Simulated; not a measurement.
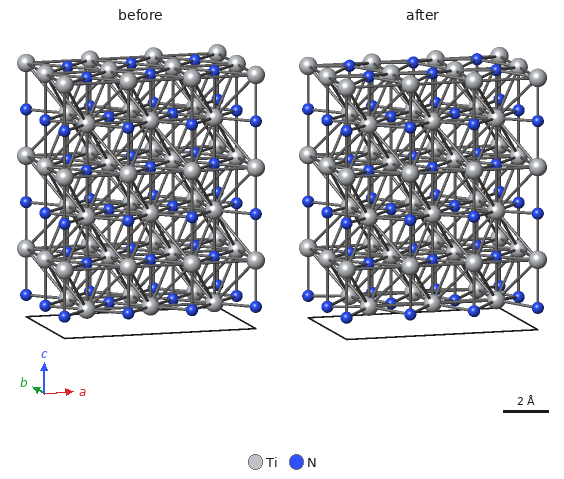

The structure of a slab of composition TiN (cut from the Fm-3m phase) before (left) and after (right) a relaxation, at one scale.

The picture is a ball-and-stick view of the 3 × 2 repeat of the cell, outlined in the plane, without the vacuum, seen slightly off an axis.

Case: (1 0 0) slab, atoms relaxed. The slab is the (1 0 0) face of TiN.

All numbers below come from DFT PBE, scalar-relativistic, plane waves, PAW. (plane-wave cutoff 420 eV; k-point mesh 12 × 12 × 1; occupations gaussian; smearing width 0.1 eV; no spin polarisation; dipole correction; atoms relaxed in a fixed cell; force threshold 0.02 eV/Å; at most 60 steps)

Question: Describe what moved and what it gained.

Answer: The largest moves relative to the structure's centre, 0.13 Å, are those of Ti atoms. Largest moves by element: Ti 0.13 Å, N 0.05 Å. The cell stays as it was. Among the contacts that change: N–Ti 2.123 → 1.980 Å, N–Ti 2.123 → 2.200 Å, Ti–Ti 3.003 → 2.929 Å, Ti–Ti 3.003 → 3.044 Å. Bond angles that change, for instance: Ti–N–Ti 180.0° → 170.2°, Ti–N–Ti 90.0° → 85.1°, Ti–N–Ti 180.0° → 177.1°. After 4 geometry steps the energy has fallen by 0.413 eV per cell of the calculation. Largest force component: 2.1 eV/Å at the start, 0.0095 eV/Å at the end. The run took 79 s on 4 threads of Intel(R) Xeon(R) Platinum 8259CL CPU @ 2.50GHz (Skylake/Cascade Lake) (shared host), peak memory 0.91 GiB.
